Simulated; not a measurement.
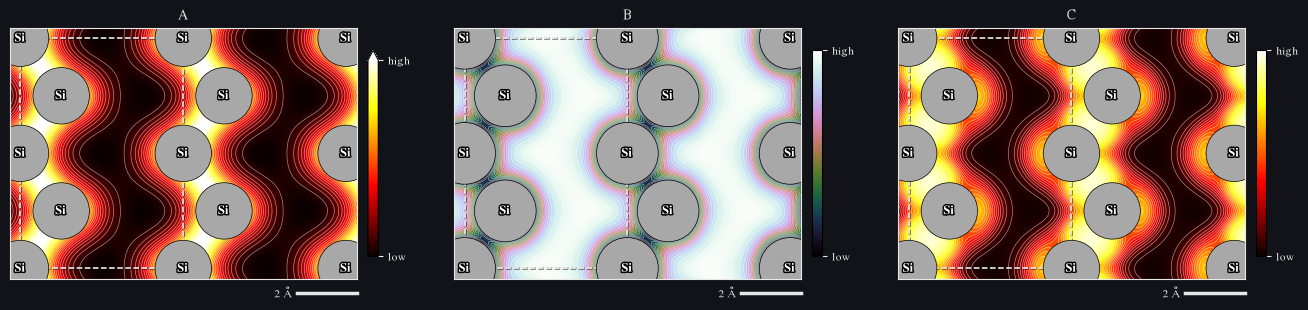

Si: 3 fields on the (011) plane of the conventional cell, with unlabelled colour scales. Grey discs cover the atomic cores.

Space group Fd-3m; a cell that goes back to a database of computed crystals (as listed there, or changed since), not necessarily the ambient phase.

Computed with DFT PBEsol, scalar-relativistic, plane waves, PAW.

The panels show electron localisation function, electrostatic potential energy of an electron and valence pseudo-density in some order. Assign them.

Panel A: valence pseudo-density. Panel B: electrostatic potential energy of an electron (low next to the atoms, rising into the space between them). Panel C: electron localisation function. From the grid: Si–Si (2.35 Å): ρ at the midpoint is about 0.56 e/Å³; the ELF peaks at about 0.95 between the atoms: a covalent bond.

Run time: the PBEsol cell relaxation behind this (2 atoms in its input) took 0.94 s of wall time on 4 threads of Arm Neoverse V2, with a peak memory of 0.29 GiB. The host was shared, and the program was a development build.
